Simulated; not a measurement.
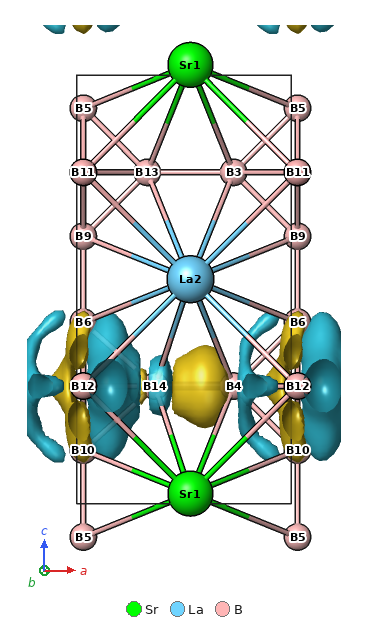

SrLaB₁₂. B14 was moved by 0.15 Å along [1 0 0] in the axes of the cell drawn (arrow, not to scale). Change of the density less the rigid motion of the neutral atom's own density: yellow surfaces at +0.01 and cyan ones at −0.01 e/Å³, in the cell of the calculation (origin moved) seen along the b axis.

Space group P4/mmm. The cell comes from a database of computed structures, not from a measurement.

These are results of DFT PBE, scalar-relativistic, plane waves, PAW, not measurements.

Core electrons are frozen (PAW), so the fields are smoothed inside the atomic spheres.

The calculation's input:

```
crystal:
  lattice:
    - [4.16686639, 0.0, 0.0]
    - [0.0, 4.16686639, 0.0]
    - [0.0, 0.0, 8.3415737]
  atoms:
    - { symbol: Sr, position: [0.0, 0.0, 0.5] }
    - { symbol: La, position: [0.0, 0.0, 0.0] }
    - { symbol: B, position: [0.20137147, 0.5, 0.24928251] }
    - { symbol: B, position: [0.20137147, 0.5, 0.75071749] }
    - { symbol: B, position: [0.5, 0.5, 0.3987952] }
    - { symbol: B, position: [0.5, 0.5, 0.89985568] }
    - { symbol: B, position: [0.5, 0.20137147, 0.24928251] }
    - { symbol: B, position: [0.5, 0.20137147, 0.75071749] }
    - { symbol: B, position: [0.5, 0.5, 0.10014432] }
    - { symbol: B, position: [0.5, 0.5, 0.6012048] }
    - { symbol: B, position: [0.5, 0.79862853, 0.24928251] }
    - { symbol: B, position: [0.5, 0.79862853, 0.75071749] }
    - { symbol: B, position: [0.79862853, 0.5, 0.24928251] }
    - { symbol: B, position: [0.8346268045, 0.5, 0.75071749] }
basis:
  ecutwfc: 420
  fft_grid_basis: typed
kpoints:
  mp_grid: { grid: [8, 8, 4] }
hamiltonian:
  xc: pbe
  pseudopotentials: { kind: paw }
scf:
  occupations: { method: gaussian, width: 0.05 }
output:
  forces: true
  stress: true
  eigenvalues: true
  bader: true
  write_density: true
  volumetric_format: npy
```

Launched as:

```sh
dft run input.yaml --threads 4 --pin off --max-ram 8192MiB --backend cpu --events-out ev --progress --plain --runs-dir out
```

The picture shows the cell of the calculation (origin moved) (a = 4.17 Å, b = 4.17 Å, c = 8.34 Å, α = 90.00°, β = 90.00°, γ = 90.00°).

Q: How do the electrons respond beyond following the atom?

A: About 0.20 e is rearranged in the cell. Outside the cores the largest gain lies in the shortest B–B contact, between the masked cores, and the largest loss lies at the edge of the masked core of B.

Q: How much does the computed force on the atom change?

A: The force on it changes by 5.75 eV/Å along the move, against it: a stiffness of about 38 eV/Å² for this sublattice shift.

Run times: 97 s (moved atom) and 55 s (base cell), on 4 threads of Arm Neoverse N1, on a shared host.
